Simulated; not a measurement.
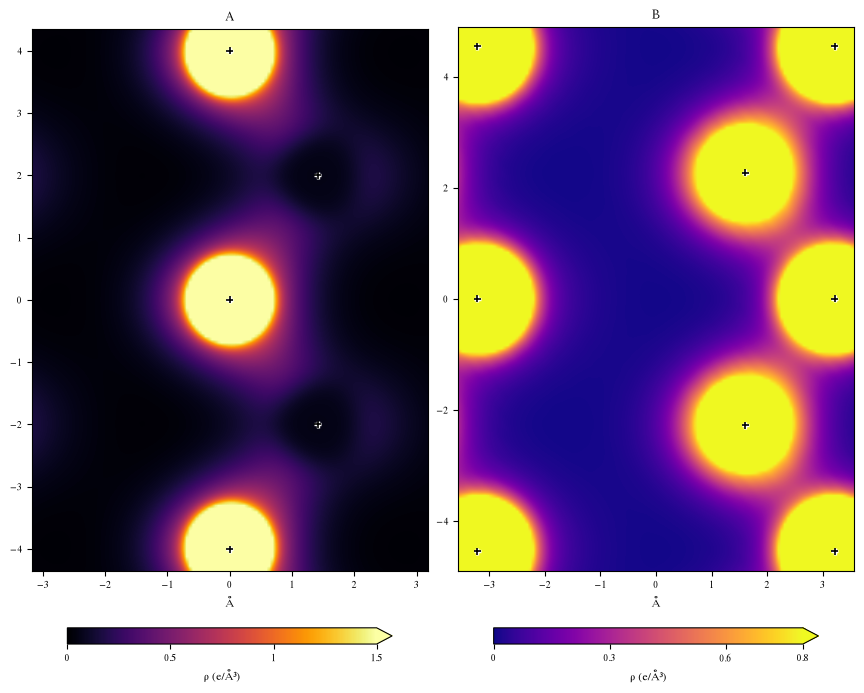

The valence pseudo-density of 2 systems, each on a plane through atoms (crosses mark nuclei in the plane).

Computed with an electronic-structure code, Kohn-Sham DFT of a periodic cell, PBE0, built-in PAW.

System 1: HgTe, the (011) plane of the conventional cell. Space group F-43m; computed pressure about 3 GPa in this cell.

```yaml
crystal:
  lattice:
    - [6.42900, 0.00000, 0.00000]
    - [0.00000, 0.00000, -6.42900]
    - [0.00000, 6.42900, 0.00000]
  atoms:
    - { symbol: Hg, position: [0.50000, 0.50000, 0.00000] }
    - { symbol: Hg, position: [0.00000, 0.50000, 0.50000] }
    - { symbol: Hg, position: [0.00000, 0.00000, 0.00000] }
    - { symbol: Hg, position: [0.50000, 0.00000, 0.50000] }
    - { symbol: Te, position: [0.75000, 0.75000, 0.25000] }
    - { symbol: Te, position: [0.25000, 0.75000, 0.75000] }
    - { symbol: Te, position: [0.25000, 0.25000, 0.25000] }
    - { symbol: Te, position: [0.75000, 0.25000, 0.75000] }
```

System 2: AlAs, the (101) plane of the conventional cell. Space group F-43m.

```
As Al
1.0
     5.66080    0.00000    0.00000
     0.00000    0.00000   -5.66080
     0.00000    5.66080    0.00000
As Al
4 4
Direct
  0.75000 0.75000 0.25000
  0.25000 0.75000 0.75000
  0.25000 0.25000 0.25000
  0.75000 0.25000 0.75000
  0.50000 0.50000 0.00000
  0.00000 0.50000 0.50000
  0.00000 0.00000 0.00000
  0.50000 0.00000 0.50000
```

Match each panel to its system.

Answer. Panel A is system 2, AlAs: the plane holds As and Al. Al–As (2.45 Å): ρ is about 0.49 e/Å³ halfway. Panel B is system 1, HgTe: the plane holds Hg and Te. Hg–Te (2.78 Å): ρ is about 0.4 e/Å³ halfway.

Of two timed runs behind this (PBE0 single point; inputs of 2 atoms), the shorter took 8.3 s of wall time and the longer 13 s, on 2 threads of Arm Neoverse V2 or Intel Xeon Platinum 8559C (Emerald Rapids). Launch command: `dft run input.yaml --threads 2 --pin off --max-ram 5632MiB --backend cpu --events-out ev --progress --plain --runs-dir out`. The hosts were shared, so the times are rough. The program was a development build.
